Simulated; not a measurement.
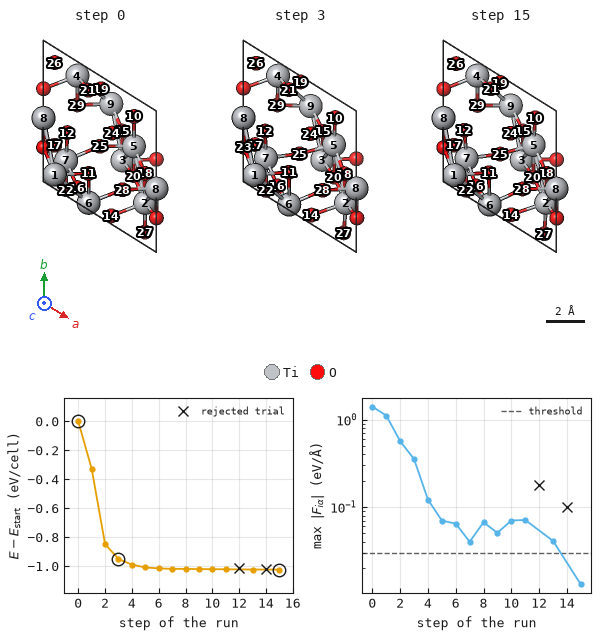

Frames of a relaxation of a defect cell of composition Ti$_{9}$O$_{20}$, marked on the history of the run. A ball-and-stick model of the cell of the calculation (origin shifted), seen along the c axis.

Computed with DFT PBEsol, scalar-relativistic, plane waves, PAW. Settings: plane-wave cutoff 420 eV; k-point mesh 2 × 2 × 2; occupations gaussian; smearing width 0.02 eV; mesh shifted by (0.5, 0.5, 0.5); collinear spin; atoms relaxed in a fixed cell; force threshold 0.03 eV/Å; at most 40 steps.

> What happens along the run?

Over 13 accepted moves (15 points after the start) the energy falls by 1.023 eV per cell of the calculation. Largest force component: 1.4 eV/Å at the start, 0.013 eV/Å at the end. The line search rejected the trial steps at points 12, 14 of the run, counted from 0. The largest moves, 0.44 Å, are those of O atoms. By element the largest moves are O 0.44 Å, Ti 0.12 Å. The cell doesn't change. Some distances before and after: O–Ti 1.983 → 2.177 Å, O–Ti 1.994 → 1.819 Å, O–Ti 1.981 → 1.838 Å, O–Ti 1.983 → 2.124 Å. Among the angles between lasting bonds that change: Ti–O–Ti 154.9° → 172.2°, Ti–O–Ti 102.2° → 93.2°, Ti–O–Ti 102.2° → 94.3°. From step 0 to 3: O atoms move most (0.47 Å), energy −0.950 eV per cell of the calculation. From step 3 to 15: O atoms move most (0.11 Å), energy −73.2 meV per cell of the calculation.

```
step  E − E(0), meV/atom  largest force component, eV/Å      note
   0                0.00                         1.4110          
   1              -11.25                         1.1149          
   2              -29.20                         0.5682          
   3              -32.76                         0.3538          
   4              -34.10                         0.1216          
   5              -34.76                         0.0700          
   6              -34.99                         0.0645          
   7              -35.11                         0.0401          
   8              -35.11                         0.0668          
   9              -35.16                         0.0507          
  10              -35.18                         0.0701          
  11              -35.20                         0.0711          
  12              -35.01                         0.1785  rejected
  13              -35.26                         0.0410          
  14              -35.16                         0.1001  rejected
  15              -35.28                         0.0130
```

Limits of the set-up: the k-point mesh may be coarse for a cell with partly filled bands; the periodic images lie only 7.6 Å apart, so the values are limited by the cell's size.

Time and hardware: the PBEsol relaxation behind this (29 atoms in its input) took 3.1 min (wall time) on 8 threads of Arm Neoverse V2, with a peak memory of 1.8 GiB. Launch command: `dft run input.yaml --threads 8 --pin off --max-ram 16384MiB --backend cpu --events-out ev --progress --plain --runs-dir out`. The host was shared, so the time is rough. The program was a development build.
